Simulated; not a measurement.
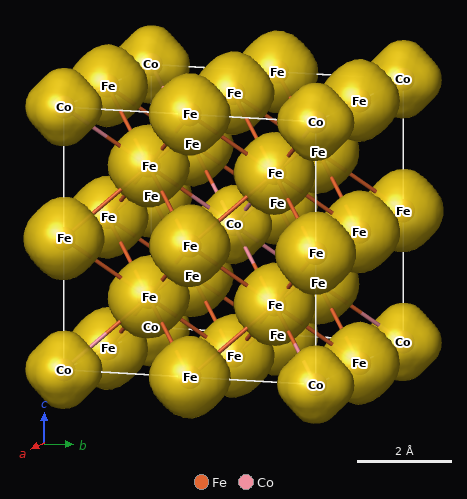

Figure. Fe$_{7}$Co. Isosurfaces of the magnetisation density (up minus down) at +0.15 (yellow) and −0.15 e/Å³ (cyan), seen slightly off an axis. Sticks mark near contacts.

Space group Im-3m; a structure from a database of computed crystals, not necessarily the ambient phase; changed on purpose from its base cell (volume × 1.06); computed pressure about −10 GPa in this cell; spin-polarised.

Computed with an electronic-structure code, DFT PBEsol, scalar-relativistic, plane waves, PAW.

### Describe the spin distribution.

The largest spin moments sit on Fe: +2.5 μB (×8) and +2.3 μB (×6); Co: +1.8 μB (×2) in one cell of 16 atoms: parallel moments (a ferromagnetic arrangement) in this solution. The cell of the calculation (8 atoms) carries 18.4 μB of net spin moment. Only one sign reaches the isovalue.

Timing: the PBEsol single point behind this (8 atoms in its input) took 63 s on 2 threads of Arm Neoverse V1, with a peak memory of 0.87 GiB. The host was shared, so the time is rough. The program was a development build.
